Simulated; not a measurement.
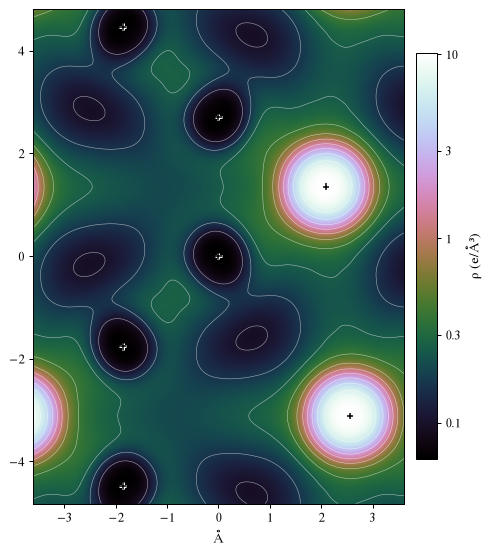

The valence pseudo-density on a plane through atoms (crosses mark nuclei in the plane).

These are results of DFT PBEsol, scalar-relativistic, plane waves, PAW, not measurements.

Candidates:
A. Mo2N, a = 2.64 Å, b = 2.64 Å, c = 15.96 Å, α = 90.00°, β = 90.00°, γ = 120.00°. Space group R-3m; a structure from a database of computed crystals, not necessarily the ambient phase; changed on purpose from its base cell (strain -0.080 along x and y, +0.080 along z, atoms carried along); not relaxed (largest force 0.4 eV/Å); computed pressure about 39 GPa in this cell; computed without spin polarisation.
B. Al6Ru, a = 7.45 Å, b = 6.54 Å, c = 8.94 Å, α = 90.00°, β = 90.00°, γ = 90.00°. Space group Cmcm; a structure from a database of computed crystals, not necessarily the ambient phase; computed without spin polarisation.

Question: Which system is this?

Answer: Candidate B: Al6Ru on the (100) plane of the conventional cell, which holds Al and Ru. Al–Ru (2.50 Å): the density is about 0.44 e/Å³ at the midpoint. Al–Al (2.57 Å): ρ at the midpoint is about 0.27 e/Å³.

Of two timed runs behind this (PBEsol single point; inputs of 3 to 14 atoms), the shorter took 8.2 s of wall time and the longer 33 s, on 2 to 4 threads of Intel Xeon 6975P-C (Granite Rapids). The hosts were shared with other jobs. The program was a development build.
